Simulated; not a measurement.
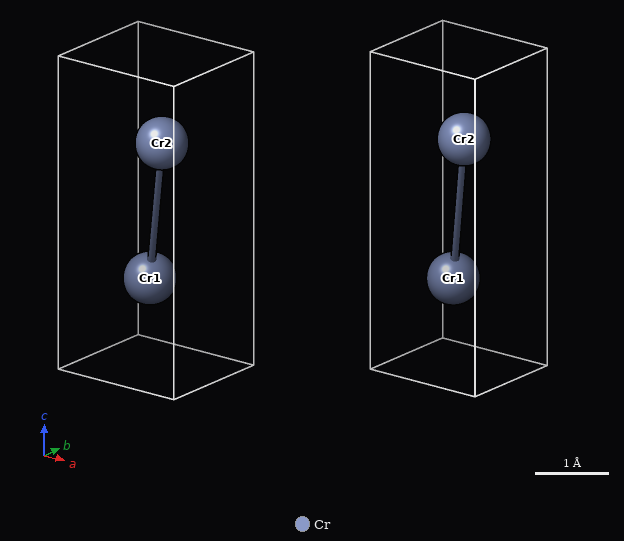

Two geometries of a crystal of Cr (set up in P6_3/mmc) (coarse preliminary run), drawn at one scale. One is the start of a relaxation, the other its converged end. The picture is a ball-and-stick view of the cell of the calculation, seen slightly off an axis.

Theory: DFT r2SCAN, scalar-relativistic, plane waves, PAW. Set-up: plane-wave cutoff 500 eV; k-point mesh 12 × 12 × 4; occupations gaussian; smearing width 0.1 eV; collinear spin; cell and atoms relaxed; force threshold 0.05 eV/Å; at most 80 steps.

### Which one is relaxed?

The right one is the relaxed one. The atoms keep their places relative to the cell (all moves are under 0.005 Å). The volume changes by −16.9 %, with a = b 2.714 → 2.457 Å (−9.5 %), c 4.410 → 4.470 Å (+1.4 %). Some distances before and after: Cr1–Cr1 2.714 → 2.457 Å, Cr1–Cr2 2.705 → 2.647 Å. The space group stays P6_3/mmc (No. 194). The energy falls by 0.373 eV per cell of the calculation in 7 accepted moves (9 points after the start). All forces vanish by symmetry, so only the cell relaxes. Pressure: −16.15 GPa at the start and −0.07 GPa at the end. The line search rejected the trial step at point 6 of the run, counted from 0. The SCF was repeated once at an unchanged geometry on a basis and grid sized afresh for the cell, which shifted the energy by 1.1 meV per cell of the calculation at most. The program noted that the starting moments weren't kept.

Cost: the r2SCAN cell relaxation behind this (2 atoms in its input) took 2.6 min of wall time on one thread of Arm Neoverse V1, with a peak memory of 0.42 GiB. The command was `dft run input.yaml --threads 1 --pin off --max-ram 2560MiB --backend cpu --events-out ev --progress --plain --runs-dir out`. The host was shared, and the program was a development build.
